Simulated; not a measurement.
**Run report: ZrIr, field-gradient calculation**

The run: field-gradient calculation of ZrIr (2 atoms in the cell). Method and program: DFT, PBEsol, PAW with the program's default frozen-core files, scalar-relativistic, no spin polarisation.

The structure derives from an entry of the Crystallography Open Database. It belongs to a series of runs on one base structure; here: zz strain of -1 %, PAW files. Figures and captions count atoms from 1; the log counts them from 0 in places.

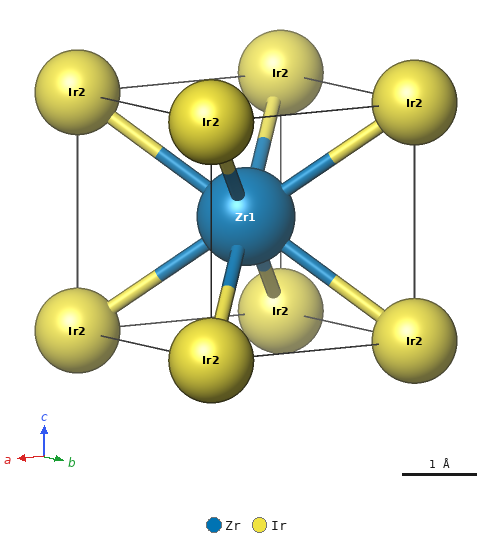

Fig. 1: The structure as given in the input (ball-and-stick view of the cell of the calculation, seen at an oblique angle; atoms are numbered from 1 in the order of the input). Near neighbours in the crystal (not all of them lie inside the picture): Zr has 8 Ir at 2.86 Å; Ir has 8 Zr at 2.86 Å.

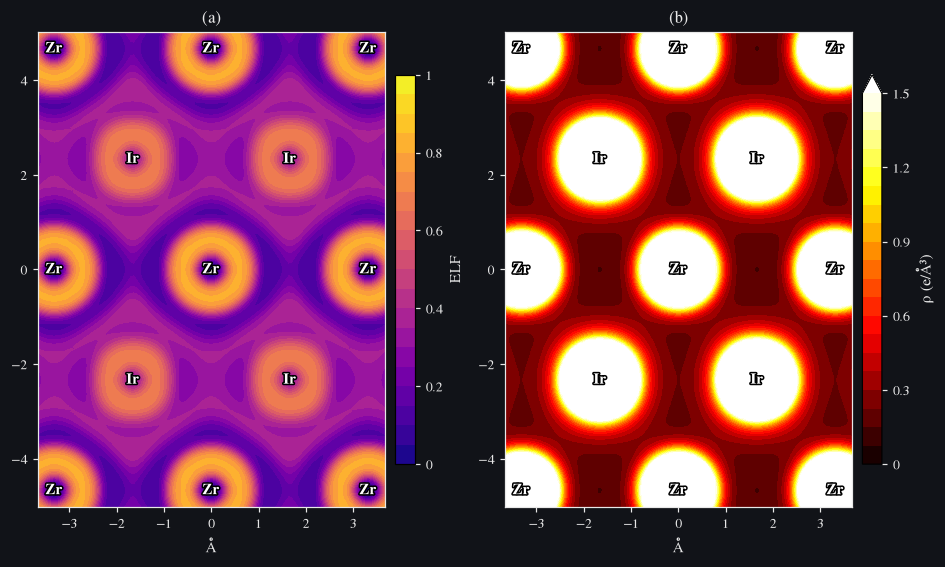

Fig. 2: (a) electron localisation function; (b) valence charge density (pseudo) on the (101̄) plane of the conventional cell. Atoms in the plane: Zr and Ir. Zr–Ir (2.86 Å): the density is about 0.31 e/Å³ at the midpoint; the ELF is about 0.30 at the midpoint (no shared electron pair). Away from the nuclei the density in this plane falls to 0.15 e/Å³ at its lowest. The strong features right at Zr and Ir lie inside the PAW spheres (semicore, d or f shells) and say nothing about bonding. In a PAW calculation such maps are meaningful between the atoms, not at the nuclei.

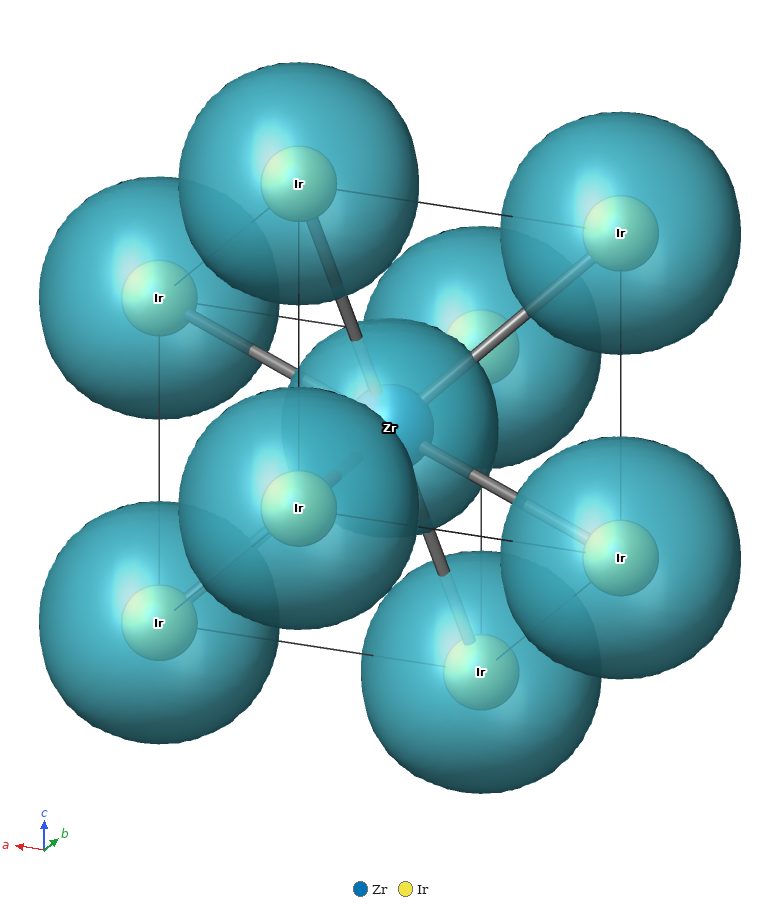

Fig. 3: Isosurface of the valence electron density at 0.5 e/Å³ (cyan), seen at an oblique angle. Sticks mark near contacts. The outline is the cell set on symmetry axes. At this value the density breaks into separate islands; it holds about 75 % of the electrons treated as valence (semicore included). It is pinched off along the Zr–Ir (2.86 Å) contacts. On the grid the lowest density along these lines, outside the cores, is 0.29 e/Å³ (Zr–Ir, 2.86 Å).

These pictures come from the run below.

## Input file
```yaml
crystal:
  lattice:
    - [3.318, 0.0, 0.0]
    - [0.0, 3.318, 0.0]
    - [0.0, 0.0, 3.28482]
  atoms:
    - { symbol: Zr, position: [0.5, 0.5, 0.5] }
    - { symbol: Ir, position: [0.0, 0.0, 0.0] }
kpoints:
  mp_grid: { grid: [10, 10, 10] }
scf:
  occupations: { method: fermi_dirac, width: 0.05 }
hamiltonian:
  xc: pbesol
  pseudopotentials: { kind: paw }
output:
  forces: true
  stress: true
  eigenvalues: true
  efg: { contact_densities: true }
  write_density: true
  write_potential: true
  elf: true
  volumetric_format: npy
```

Run as:
```bash
dft run input.yaml --threads 1 --pin off --max-ram 3072MiB --backend cpu --events-out ev --progress --plain --runs-dir out
```

## Log
```
Zr, Ir: output.efg is read without spin–orbit coupling, which moves field gradients at and beside such atoms by some per cent and up to a factor of two; PAW files take it under magnetization.noncollinear and magnetization.spin_orbit
Engine: dft, x86_64-unknown-linux-gnu
Pseudopotentials: kind: paw
Pseudopotential: Zr, paw, valence charge 12, recommended cutoff 420 eV (normal), Zr.paw
Pseudopotential: Ir, paw, valence charge 17, recommended cutoff 420 eV (normal), Ir.paw
Functional definition: PBEsol
  exchange = pbesol_x
  correlation = pbesol_c
Crystal: 2 atoms, lattice volume = 36.163 Å³
Basis set: ecut = 420 eV, 739 PW (Γ), exchange–correlation on 48×48×48 points (8 copies of the dense FFT grid, shifted against one another)
Bands: 19, of which v1, the nominal top of the filled ones, is band 15 counted from 1 (14 counted from 0)
Symmetry: 16 space group operations
Space group: P4/mmm (ITA 123), of the structure as read, at distance tolerance 3.3e-5 Å
k-points: 126 of 1000
Non-local potential: Zr, projectors of the file, l = 0: 3, l = 1: 2, l = 2: 2, l = 3: 2
Non-local potential: Ir, projectors of the file, l = 0: 3, l = 1: 2, l = 2: 2, l = 3: 1
PAW form: soft (Blöchl's): semilocal exchange-correlation on the pseudo side does not see the compensation charge
PAW frozen core: Zr, regenerated for the run's functional, and the local potential with it (the file was generated under x = pbe(κ = 0.804, μ = 0.2195149727645171), c = pbe(β = 0.06672455060314922))
PAW frozen core: Ir, regenerated for the run's functional, and the local potential with it (the file was generated under x = pbe(κ = 0.804, μ = 0.2195149727645171), c = pbe(β = 0.06672455060314922))
PAW one-centre angular grid: Zr, 590 points (default); XC on 64 Gauss nodes
PAW one-centre angular grid: Ir, 590 points (default); XC on 64 Gauss nodes
Initial density: superposition of atomic densities (neutral atoms: chi_scale 0, normalization atom), corrected by the library's trained network
Initial wavefunctions: pseudopotential atomic-orbital guess
Functional: x = pbesol(κ = 0.804, μ = 0.12345679012345678), c = pbesol(β = 0.046)
SCF iter   1: F=—  HF=-15929.177496 eV  |F-HF|=—  |Δ(HF+E_count)|=         —  Δρ=5.23e-3  dr2=3.68e-3  ethr=1.77e-3  ⟨swp⟩=4.1  Hψ=9517  notcnv=0
preconditioner: auto → none  [metal: Δε(μ)=0.013 eV  Ē_g=5.498 eV  σ=0.050 eV  W_gap=0.07  n_scr=6 (ndim 8)  ℏωp=22.3 eV  f_vac=0.000  D(μ)=2.04/eV (n_scr^D=18)  sad-step TF]
SCF iter   2: F=—  HF=-15929.177566 eV  |F-HF|=—  |Δ(HF+E_count)|=   7.04e-5  Δρ=2.91e-3  dr2=1.16e-3  ethr=1.27e-5  ⟨swp⟩=2.3  Hψ=4063  notcnv=0
SCF iter   3: F=—  HF=-15929.177315 eV  |F-HF|=—  |Δ(HF+E_count)|=   2.51e-4  Δρ=1.49e-4  dr2=4.30e-6  ethr=3.99e-6  ⟨swp⟩=2.2  Hψ=3371  notcnv=0
SCF iter   4: F=—  HF=-15929.177309 eV  |F-HF|=—  |Δ(HF+E_count)|=   6.05e-6  Δρ=3.87e-5  dr2=4.68e-7  ethr=1.48e-8  ⟨swp⟩=2.0  Hψ=4247  notcnv=0
iter 5 did not close the SCF: its close was put off for the readings that it lacked (scf_convergence_deferred on its scf_iter line)
SCF iter   5: F=-15929.177309 eV  HF=-15929.177309 eV  |F-HF|=9.87e-9  |Δ(HF+E_count)|=   8.57e-8  Δρ=6.88e-6  dr2=1.38e-8  ethr=1.61e-9  ⟨swp⟩=2.4  Hψ=3861  notcnv=0
SCF iter   6: F=-15929.177309 eV  HF=-15929.177309 eV  |F-HF|=8.37e-11  |Δ(HF+E_count)|=   5.26e-9  Δρ=1.67e-6  dr2=3.00e-10  ethr=4.77e-11  ⟨swp⟩=4.6  Hψ=12743  notcnv=0
SCF 1 converged in 6 iterations: F = -15929.177309 eV  dr2 = 3.00e-10
  greatest PAW one-centre occupation: 1.000 electrons in one spin orbital (limit 2), on the Ir atom at site 1 (counted from 0), in its partial waves of l = 0
SCF converged after 6 iterations
Free energy (F): -15929.177309 eV
Harris-Foulkes:  -15929.177309 eV  (|F-HF|=8.37e-11)
Internal energy: -15929.160566 eV  (E = F + TS)
E sigma→0 (E₀):  -15929.168938 eV
Entropy (-TS):   -0.016744 eV (-8.372 meV/atom)
Fermi energy:    19.171407 eV
--- Per-component energies (eV) ---
  E_band       = -229.363912
  E_kinetic    = 955.698675
  E_local      = -1943.680366  (includes V_loc(G=0)·N_el)
  E_nonlocal   = 157.706057
  E_hartree    = 703.677665
  E_xc         = -426.987932
  E_vxc        = -490.047547  (∫ρ·V_xc dr)
  E_paw        = -11988.845004  (= ΣΔE_a)
  E_vpaw       = -316.396344  (= ΣTr[D̂ρ^β])
  E_aug_tail   = 0.000078  (compensation charges beyond the density's cutoff)
  E_ewald      = -3387.160743
  E_core_change = 0.431005  (= ΣΔE_core)
  E_smearing   = -0.016744  (= −TS)
  E_closure    = 0.000000  (closes the sum)
  Σ components = -15929.177309   (vs F -15929.177309, Δ=0.00e0)
--- Forces (eV/Å), atoms counted from 1 ---
  atom   1  Zr     0.00000000    -0.00000000    -0.00000000
  atom   2  Ir     0.00000000     0.00000000     0.00000000
  max |Σ_I F_I| component: 2.56e-29 eV/Å
--- Stress (GPa, compression-positive) ---
       -6.921451      -0.000000       0.000000
       -0.000000      -6.921451      -0.000000
        0.000000      -0.000000      -6.697833
  P = ⅓ Tr σ = -6.8469 GPa (-68.469 kbar)
--- PAW observables at the nuclei: V_zz in 10²¹ V/m², potentials from the cell's mean, atoms counted from 1 ---
  atom   1  Zr V_zz =    +0.203453   η = 0.0000   by run symmetry: allowed
            electrostatic potential = -5934.756190 V   contact ρ = 489724.715324 e/Å³
  atom   2  Ir V_zz =    -0.619578   η = 0.0000   by run symmetry: allowed
            electrostatic potential = -15789.622716 V   contact ρ = 11152231.752669 e/Å³
--- Band table (eV; the first three rows and the last of 126) ---
  k-point 0: bands = ["-73.0542", "-30.0941", "-29.9015", "-29.9003", "-29.9003", "-7.9750", "-7.9750", "-7.9588", "10.9259", "13.7467", "13.7585", "16.7010", "16.7768", "16.7768", "20.3976", "20.5284", "23.4336", "23.4336", "23.4418"]
  k-point 1: bands = ["-73.0540", "-30.1137", "-29.8998", "-29.8998", "-29.8828", "-8.0057", "-7.9730", "-7.9730", "11.1337", "13.8397", "13.9143", "16.7482", "16.7482", "16.7571", "20.2982", "20.4856", "22.6977", "22.6977", "23.3060"]
  k-point 2: bands = ["-73.0537", "-30.1546", "-29.8985", "-29.8985", "-29.8441", "-8.1265", "-7.9678", "-7.9678", "11.7270", "14.1096", "14.3286", "16.6832", "16.6832", "16.9127", "19.6892", "20.6396", "21.5250", "21.5250", "22.9484"]
  k-point 125: bands = ["-73.0508", "-29.9938", "-29.9442", "-29.9366", "-29.9366", "-8.3262", "-8.3016", "-8.3016", "15.5788", "15.5788", "15.6211", "16.6628", "16.6628", "16.7130", "18.5040", "18.5529", "21.9127", "23.6825", "23.7643"]
```

## File v_z.tsv
```
# z_ang	v_es[eV]	v_tot[eV]
# format = dft-planar-average/11
# xc	pbesol
# density_cutoff_ev	1680
# datasets	Zr=:simpson_from_first_knot:soft:shift=-755746	Ir=:simpson_from_first_knot:soft:shift=-882491
# lattice	3.318000000	0.000000000	0.000000000
# lattice	0.000000000	3.318000000	0.000000000
# lattice	0.000000000	0.000000000	3.284820000
# sites	2
# site	40	1.659000000	1.659000000	1.642410000
# site	77	0.000000000	0.000000000	0.000000000
0.000000	5.617976e0	-8.483313e0
0.136867	5.977326e0	-8.035242e0
0.273735	6.975564e0	-6.759440e0
0.410602	8.416454e0	-4.842840e0
0.547470	1.002798e1	-2.652590e0
0.684338	1.143603e1	-7.602237e-1
0.821205	1.209600e1	1.564179e-1
0.958072	1.153212e1	-3.976554e-1
1.094940	9.901036e0	-2.212338e0
1.231807	7.883838e0	-4.493574e0
1.368675	6.080254e0	-6.527002e0
1.505542	4.847582e0	-7.900359e0
1.642410	4.410337e0	-8.383284e0
1.779277	4.847582e0	-7.900359e0
1.916145	6.080254e0	-6.527002e0
2.053012	7.883838e0	-4.493574e0
2.189880	9.901036e0	-2.212338e0
2.326748	1.153212e1	-3.976554e-1
2.463615	1.209600e1	1.564179e-1
2.600482	1.143603e1	-7.602237e-1
2.737350	1.002798e1	-2.652590e0
2.874217	8.416454e0	-4.842840e0
3.011085	6.975564e0	-6.759440e0
3.147953	5.977326e0	-8.035242e0
```

## Key numbers

```json
{"quantity": "outcome", "value": "converged"}
{"quantity": "space group (tolerance 0.01 Å)", "value": "P4/mmm (123)"}
{"quantity": "electrons treated", "value": "29"}
{"quantity": "free energy", "value": "−15929.1773 eV"}
{"quantity": "Fermi energy", "value": "19.171 eV"}
{"quantity": "pressure", "value": "−6.85 GPa"}
{"quantity": "field gradient V_zz (10²¹ V/m²)", "value": "Zr 0.20, Ir −0.62"}
{"quantity": "largest force (length of the vector)", "value": "under 0.001 eV/Å"}
{"quantity": "hardware", "value": "1 thread of Intel Xeon @ 2.90GHz (Ice Lake), 64 GiB of memory available, shared host"}
{"quantity": "wall time", "value": "7.5 s"}
{"quantity": "peak memory", "value": "0.49 GiB"}
```

## Remarks

The program warns: the field gradients leave out spin–orbit coupling. Spin–orbit coupling is left out, which matters for Ir. The cell is under a tension of 6.8 GPa at this level, so it is not at its volume of zero pressure.
